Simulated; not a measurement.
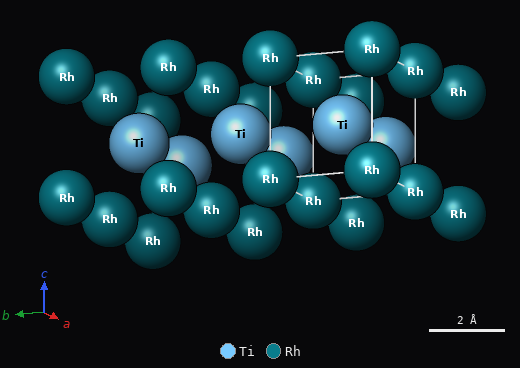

The starting point is a symmetric starting cell of TiRh. The picture is a spheres-only view of the cell of the calculation, repeated 2 × 3 × 1 with one cell outlined, seen from a free direction.

Level of theory: DFT PBEsol, scalar-relativistic, plane waves, PAW. Set-up: plane-wave cutoff 420 eV; k-point mesh 14 × 14 × 12; occupations gaussian; smearing width 0.1 eV; no spin polarisation.

The variant: The cell is strained by −3.8 % along c and +2.2 % across it (volume +0.3 %), the atoms keeping their fractional coordinates. No relaxation follows. The starting cell wasn't computed here and needn't be at equilibrium, so pressure and forces aren't due to the change alone.

Input file:
```yaml
crystal:
  lattice:
    - [3.0523914, 0.0, 0.0]
    - [0.0, 3.0523914, 0.0]
    - [0.0, 0.0, 3.2211925]
  atoms:
    - { symbol: Ti, position: [0.5, 0.5, 0.5] }
    - { symbol: Rh, position: [0.0, 0.0, 0.0] }
basis:
  ecutwfc: 420
kpoints:
  mp_grid: { grid: [14, 14, 12] }
hamiltonian:
  xc: pbesol
scf:
  occupations: { method: gaussian, width: 0.1 }
output:
  forces: true
  stress: true
  eigenvalues: true
```

Launched with:
```bash
dft run input.yaml --threads 1 --pin off --max-ram 1331MiB --backend cpu --events-out ev --progress --plain --runs-dir out
```

> What does the calculation give for the changed structure?

The pressure is −7.0 GPa (not all of it need come from the change, since the unchanged cell can be under pressure at this level too). The principal stresses (compression positive) are −4.6 GPa along c and −8.1 GPa across it. All forces vanish by symmetry. Some distances before and after: Ti–Ti 2.988 → 3.052 Å, Rh–Rh 2.988 → 3.052 Å. The space group stays P4/mmm (No. 123).

The changed structure in the same view:

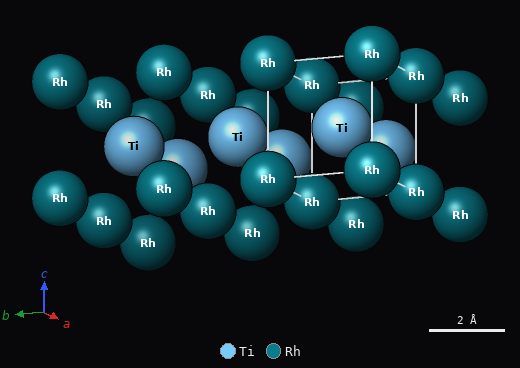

The PBEsol single point behind this (2 atoms in its input) took 8.2 s on one thread (processor not recorded). The program was a development build.
